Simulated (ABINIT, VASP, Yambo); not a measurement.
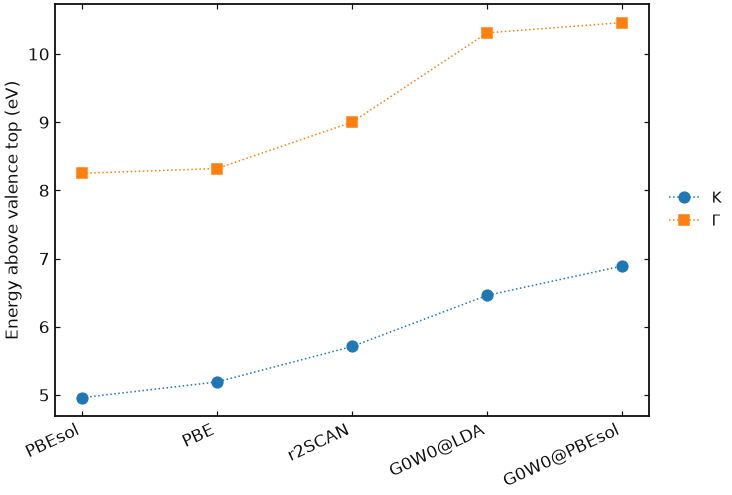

Lowest conduction level at each named k point, counted from the valence-band top at Γ, by several methods on one cell of wurtzite BN, space group P6_3mc, 4 atoms in the cell; a = 2.554 Å, c = 4.227 Å (hexagonal axes). All runs are without spin-orbit coupling and carry no moments.

### How do the methods rank at K?

From low to high: PBEsol 4.96, PBE 5.19, r2SCAN 5.71, G0W0@LDA 6.46, G0W0@PBEsol 6.89 eV.

### Do the methods agree on which of these conduction levels is lowest?

Yes: all put it at K.

```csv
method,program,K (eV),Γ (eV)
PBEsol,ABINIT,4.96,8.25
PBE,ABINIT,5.19,8.32
r2SCAN,ABINIT,5.71,9.00
G0W0@LDA,VASP,6.46,10.31
G0W0@PBEsol,Yambo,6.89,10.46
```

Settings. PBEsol: JTH PAW PBE v2.0, 12×12×6 k mesh, 707 eV cutoff, Fermi-Dirac smearing of 0.05 eV (ABINIT). PBE: JTH PAW PBE v2.0, 12×12×6 k mesh, 680 eV cutoff, Fermi-Dirac smearing of 0.05 eV (ABINIT 10.8.3 (patched build)). r2SCAN: JTH PAW PBE v2.0, 12×12×6 k mesh, 844 eV cutoff, Fermi-Dirac smearing of 0.05 eV (ABINIT 10.8.3 (patched build)). G0W0@LDA: LDA, VASP PAW LDA potentials, release 64 (N_GW, B_GW), 6×6×3 k mesh, 500 eV cutoff, Gaussian smearing of 0.01 eV (VASP), G0W0 with cutoff of the response function 100 eV, frequency points 64, empty bands 31 and GW iterations 1. G0W0@PBEsol: PBEsol, PseudoDojo 0.4.1 SR PBEsol standard, 6×6×4 k mesh, 1143 eV cutoff, fixed occupations (Yambo), G0W0 with frequency dependence of W plasmon pole, bands in the response 108, bands in the self-energy 108, cutoff of the response matrix 18 Ry and cutoff of exchange and Vxc 84 Ry.

These are five of the 16 methods that were run on this cell. The runs come from different programs and meshes, which adds differences of its own. The usual form of BN is layered hexagonal. LDA, GGA and most meta-GGA functionals understate gaps. PBEsol and r2SCAN: the PAW data sets were made with another functional. G0W0@LDA and G0W0@PBEsol: the k mesh is coarse, so the values aren't converged. G0W0@LDA: bands, screening cutoff and mesh are small and nothing is extrapolated, so the quasiparticle values aren't converged. The GW runs differ in bands or cutoffs. The GW values are at finite bands, cutoffs and mesh, short of the basis limit.

Wall times with 4 atoms in the input: PBE single point in ABINIT, 22 s on one thread; PBEsol band structure in ABINIT, 45 s on one thread; r2SCAN band structure in ABINIT, 3.1 min on one thread. They ran on Arm Neoverse V2 or Intel Xeon Platinum 8488C (Sapphire Rapids). The hosts were shared with other jobs, which can slow a run.
